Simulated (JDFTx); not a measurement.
# AgCl: 7 runs along one coordinate

System: AgCl (Fm-3m, 2 atoms in the cell).
Method: Kohn-Sham DFT of a periodic cell, PBEsol, PseudoDojo-SR-PBEsol-0.4.1-standard, no spin polarisation (JDFTx 1.7.0 (patched build)).

The 7 runs differ only in the geometry, by an even scaling of the cell at fixed fractional positions. The structure derives from an entry of the Crystallography Open Database.

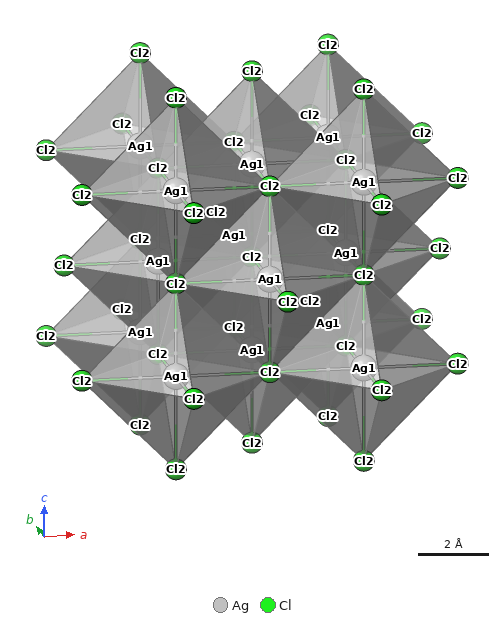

Figure 1. The structure of run 4 (polyhedral view of the cell 4 times as large as that of the calculation, set on its symmetry axes, seen slightly off an axis; polyhedra are completed across the faces of the cell; atoms are numbered from 1 in the order of the input). An atom can appear more than once, as a periodic image.

## Input of run 4
```
lattice \
    0.0000000000     2.7350000000     2.7350000000 \
    2.7350000000     0.0000000000     2.7350000000 \
    2.7350000000     2.7350000000     0.0000000000
latt-scale 1.889726124626 1.889726124626 1.889726124626
coords-type Lattice
ion Ag     0.0000000000     0.0000000000     0.0000000000 1
ion Cl     0.5000000000     0.5000000000     0.5000000000 1

ion-species pseudo/Ag.upf
ion-species pseudo/Cl.upf
elec-cutoff 41 328
elec-ex-corr gga-PBEsol
kpoint-folding 8 8 8
elec-smearing Fermi 0.0018374661
elec-n-bands 19
electronic-SCF nIterations 100 energyDiffThreshold 1e-09
electronic-minimize nIterations 30 energyDiffThreshold 1e-7
forces-output-coords Cartesian

dump-name run.$VAR
dump End Ecomponents EigStats BandEigs Kpoints Forces Stress
```

Command:
```bash
jdftx -c 2 -i AgCl.in -o AgCl.out
```

Run 5 differs from it as follows:
```diff
-    0.0000000000     2.7350000000     2.7350000000 \
-    2.7350000000     0.0000000000     2.7350000000 \
-    2.7350000000     2.7350000000     0.0000000000
+    0.0000000000     2.7531131106     2.7531131106 \
+    2.7531131106     0.0000000000     2.7531131106 \
+    2.7531131106     2.7531131106     0.0000000000
```

## Results, with one run withheld

| run | volume per atom (Å³) | free energy per atom, from the lowest run given (meV) | pressure (GPa) | gap on the mesh (eV) |
| --- | --- | --- | --- | --- |
| 1 | 19.231 | 9.10 | 3.13 | 0.73 |
| 2 | 19.640 | 2.80 | 1.67 | 0.73 |
| 3 | 20.049 | 0.00 | 0.39 | 0.73 |
| 4 | 20.458 | 0.29 | −0.75 | 0.73 |
| 5 | 20.868 | ? | ? | ? |
| 6 | 21.277 | 8.66 | −2.61 | 0.73 |
| 7 | 21.686 | 16.16 | −3.39 | 0.74 |

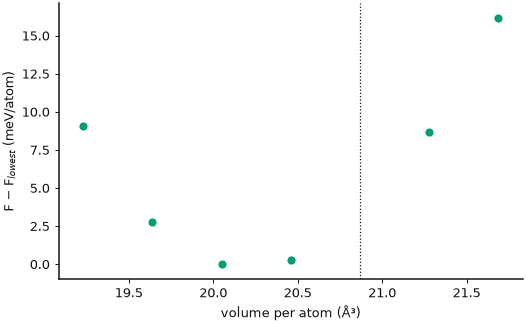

Figure 2. Free energy per atom of the runs given; the dotted line marks run 5.

What should run 5 give?

A cubic polynomial in V^(−2/3) (the Birch–Murnaghan form), fitted to the 6 runs given, misses them by at most 0.01 meV per atom. With x = V^(−2/3) − 0.13412 Å⁻², it reads F = −0.047943 − 571.48 x + 4.3821e+05 x² + 2.0489e+06 x³ (meV per atom). At run 5 it gives 3.28 meV per atom, and the run itself gives 3.28. The slope of the fit gives a pressure −dF/dV of −1.66 GPa there, and the run prints −1.73 GPa. The two needn't agree exactly: the fit is approximate, and the printed stress carries an error of its own. The fit has its minimum at 20.212 Å³ per atom, where V d²F/dV² gives 56.6 GPa: the bulk modulus at this level, since symmetry fixes the shape and the positions.

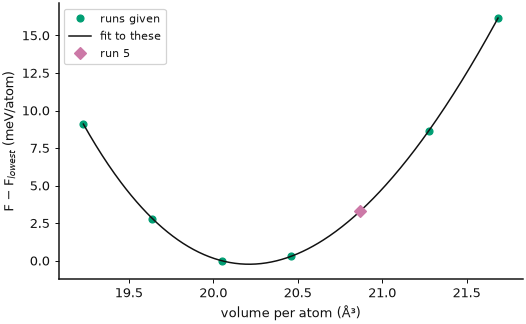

Figure 3. The fit and the withheld run.

## Some lines of the output (run 5)
```
[...]
elec-smearing Fermi 0.00183747
unit cell volume = 281.643
     Etot =     -162.4474012858748324
        F =     -162.4474016770489584
	HOMO-LUMO gap: +0.026813
	Optical gap  : +0.114417 at state 1 ( [ +0.000000 +0.000000 +0.125000 ] spin 0 )
```

Time and hardware: 7 timed runs behind this (PBEsol equation of state; inputs of 2 atoms) took 1.8 to 1.9 min of wall time each (median 1.9 min), on 2 threads of Arm Neoverse N1. The hosts were shared with other jobs.
